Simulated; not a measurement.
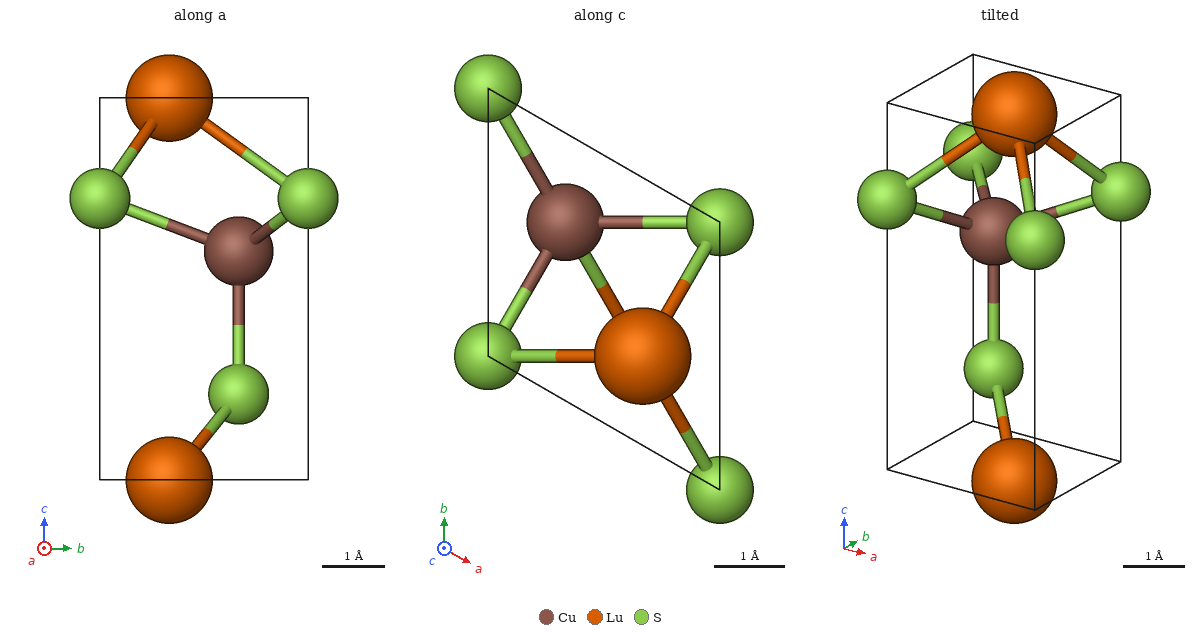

The image is a ball-and-stick drawing of a crystal, viewed along the a axis, along the c axis and slightly off an axis. The conventional unit cell is outlined; an atom on or near a face, edge or corner is repeated at each equivalent position.

Find the formula by counting the atoms in the cell.

LuCuS$_{2}$. The cell holds 1 Lu, 1 Cu, 2 S, counting shared atoms by their share.

Which Bravais lattice does it have?

Primitive hexagonal lattice; the crystal system is trigonal.

Describe the coordination of Cu.

Each Cu has four S in a tetrahedral arrangement at about 2.3 to 2.4 Å.

Origin of the cell: a structure listed in the Materials Project. Earlier steps of the study may have refined or changed the cell and positions. The program was used for an electronic-structure calculation on it.

Cost: the PBE+U single point behind this (32 atoms in its input) took 8.7 s (wall time) on 8 threads of Intel Xeon 6975P-C (Granite Rapids), with a peak memory of 3.4 GiB. The host was shared, and the program was a development build.
